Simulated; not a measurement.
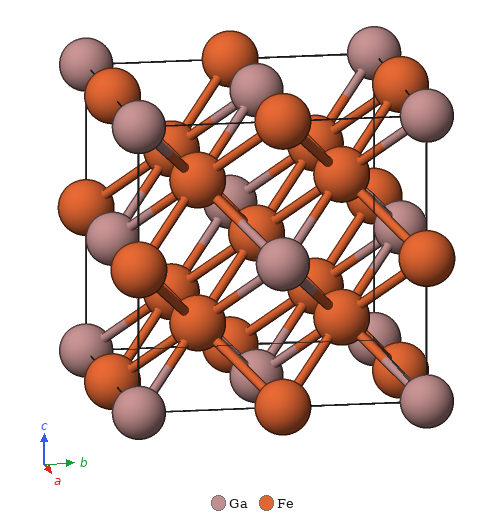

The crystal in a ball-and-stick representation, seen slightly off an axis. Atoms at the boundary of the conventional unit cell (the box) are drawn once for each face, edge or corner they touch.

The material is GaFe3. Symmetry: Fm-3m (No. 225), face-centred cubic lattice. The structure type is D0₃ (BiF₃ or Fe₃Al type). In the cell are 4 Ga, 12 Fe, which makes 4 formula units. Around each Ga lie eight Fe in a cubic arrangement. Fe takes two kinds of site: 4b with eight Fe in a cubic arrangement; 8c with four Ga and four Fe in a cubic arrangement. Some metal-metal contacts may not be counted. The bonds build a three-dimensional framework.

Its origin is a structure listed in the Materials Project. Earlier steps of the study may have refined or changed the cell and positions. It was run through an electronic-structure code as a DFT input.

At this level of theory the cell isn't at rest (stretched, at -18 GPa), so its distances can differ from those at equilibrium, the more so the softer the solid.

Timing: the run behind this (4 atoms in its input) took 5.2 s (wall time) on 2 threads of Arm Neoverse V1, with a peak memory of 0.38 GiB. Launch command: `dft run input.yaml --threads 2 --pin off --max-ram 6144MiB --backend cpu --events-out ev --progress --plain --runs-dir out`. The host was shared, and the program was a development build.
